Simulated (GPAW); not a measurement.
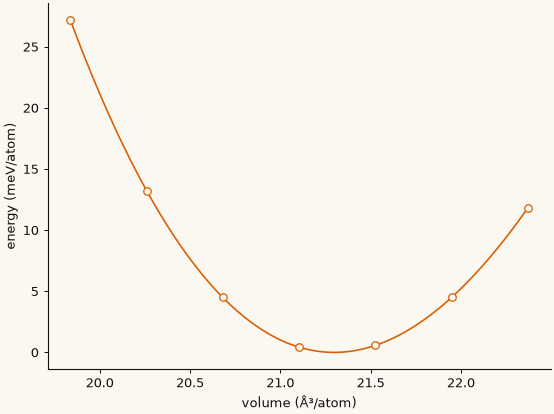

The figure shows the energy against volume.

Computed with GPAW 26.7.0: PAW DFT in plane waves, on a grid or in atomic orbitals, no spin polarisation; energies at scaled volumes of the given cell, shape and fractions fixed, counted from the fit's minimum, third-order Birch-Murnaghan fit. Level: PBE.

### For which of these solids was it computed?
A. KCl, Pm-3m (No. 221)
B. SbAs, R3m (No. 160)
C. Ge₂Mo, I4/mmm (No. 139)
D. YGa₂, P6/mmm (No. 191)

D, YGa₂: energy from 0.43 meV/atom to 27.18 meV/atom, V0 21.3 Å³/atom, B0 76.6 GPa. The others give: Ge₂Mo, energy from 0.02 meV/atom to 59.03 meV/atom, V0 15.37 Å³/atom, B0 165 GPa; SbAs, energy from 0.06 meV/atom to 32.27 meV/atom, V0 27.04 Å³/atom, B0 58.9 GPa; KCl, energy from 0.02 meV/atom to 5.99 meV/atom, V0 28.2 Å³/atom, B0 18.7 GPa.

For Ge₂Mo, limits of the calculation: the atomic fractions, and in a volume scan the shape, are frozen while scaling, which makes layered, chain and framework solids too stiff.

For SbAs, limits of the calculation: the atomic fractions, and in a volume scan the shape, are frozen while scaling, which makes layered, chain and framework solids too stiff.

For YGa₂, limits of the calculation: the atomic fractions, and in a volume scan the shape, are frozen while scaling, which makes layered, chain and framework solids too stiff.

Time and hardware: 4 timed runs behind this (PBE equation of state; inputs of 2 to 3 atoms) took 39 s to 16 min of wall time each, on one thread of various AMD EPYC, Arm Neoverse and Intel Xeon processors. The hosts were shared with other jobs.
